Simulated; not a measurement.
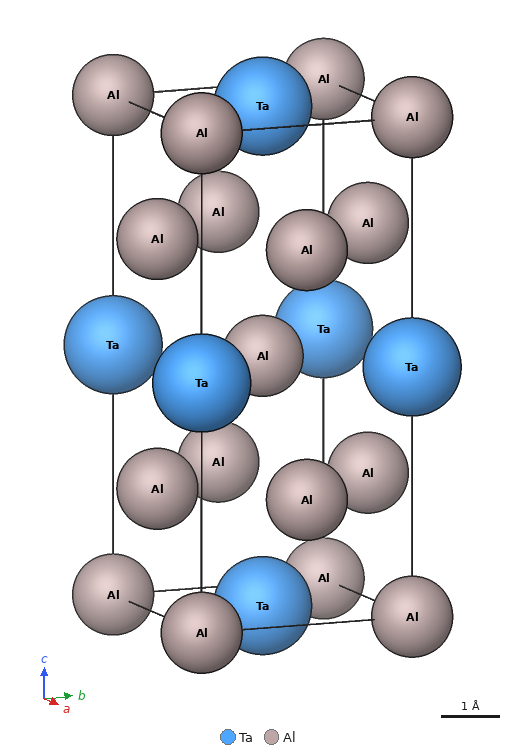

The figure gives a spheres-only picture of the atoms, viewed slightly off an axis. The parallelepiped is the conventional unit cell.

Edges and angles: a = 3.950 Å, b = 3.950 Å, c = 8.788 Å, α = 90.00°, β = 90.00°, γ = 90.00°.

Question: What composition does the cell have?

Answer: TaAl$_{3}$. The cell holds 2 Ta, 6 Al, counting shared atoms by their share.

Question: What kind of lattice is this?

Answer: Body-centred tetragonal.

Question: Name the space group.

Answer: I4/mmm (No. 139), with Ta on 2b, Al on 2a and Al on 4d.

Origin of the cell: a structure based on an entry of the Crystallography Open Database. It was relaxed at fixed volume with DFT PBEsol, scalar-relativistic, plane waves, PAW.

At this level of theory the run's own cell isn't at rest (stretched, at -11 GPa), so its distances can differ from those at equilibrium, the more so the softer the solid.

Timing: the PBEsol fixed-volume relaxation behind this (4 atoms in its input) needed 1.8 min of wall time on one thread of Arm Neoverse V1, with a peak memory of 0.6 GiB. The host was shared with other jobs. The program was a development build.
